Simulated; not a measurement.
This input was run:

```
crystal:
  lattice:
    - [3.9332707236, 0.0, 0.0]
    - [0.0, 4.0077470563, 0.0]
    - [0.0, 0.0, 25.2539179932]
  atoms:
    - { symbol: Al, position: [0.5, 0.0, 0.2969836206] }
    - { symbol: Al, position: [0.0, 0.5, 0.2969836206] }
    - { symbol: Ti, position: [0.0, 0.0, 0.37204342] }
    - { symbol: Al, position: [0.5, 0.5, 0.3801683822] }
    - { symbol: Al, position: [0.0, 0.5, 0.4543451381] }
    - { symbol: Ti, position: [0.5, 0.0, 0.4624701003] }
    - { symbol: Al, position: [0.0, 0.0, 0.5375298997] }
    - { symbol: Al, position: [0.5, 0.5, 0.5375298997] }
    - { symbol: Ti, position: [0.5, 0.0, 0.6125896991] }
    - { symbol: Al, position: [0.0, 0.5, 0.6207146613] }
    - { symbol: Al, position: [0.5, 0.5, 0.6948914172] }
    - { symbol: Ti, position: [0.0, 0.0, 0.7030163794] }
basis:
  ecutwfc: 420
kpoints:
  mp_grid: { grid: [9, 9, 1] }
hamiltonian:
  xc: pbe
scf:
  occupations: { method: gaussian, width: 0.1 }
output:
  forces: true
  stress: true
  eigenvalues: true
  write_density: true
  write_potential: true
  elf: true
  volumetric_format: npy
efield:
  axis: 3
  dipole_correction: true
  ramp_width: 0.04
```

Command:
```bash
dft run input.yaml --threads 1 --pin off --max-ram 2560MiB --backend cpu --events-out ev --progress --plain --runs-dir out
```

What does the potential across the slab give for the work function?

The work function is 3.88 eV at the right face and 4.38 eV at the left. The vacuum level is 0.51 eV higher at the left than at the right, so the slab carries a dipole along its normal; the ramp in the vacuum, at or near the edge of the plot, is the dipole correction that keeps each side flat. The outermost atoms are 10.3 Å apart, which leaves 15.0 Å of vacuum in a cell 25.3 Å high.

The atoms aren't at rest in this cell (largest force 0.8 eV/Å), so the relaxed material can differ.

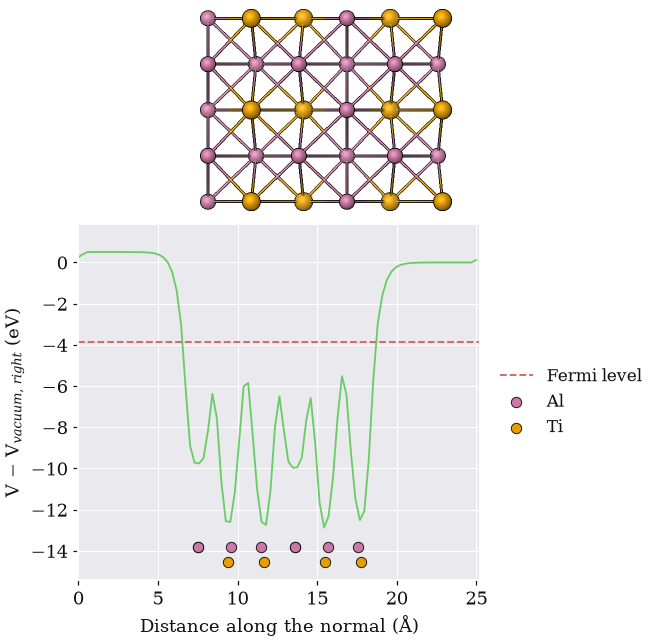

Plane-averaged electrostatic potential energy of an electron across the slab; circles at the bottom mark the heights of the atoms. The structure is drawn too.

Timing: the PBE single point behind this (12 atoms in its input) took 2.7 min on one thread of Intel Xeon at 2.5 GHz (Skylake/Cascade Lake), with a peak memory of 0.71 GiB. The host was shared with other jobs. The program was a development build.
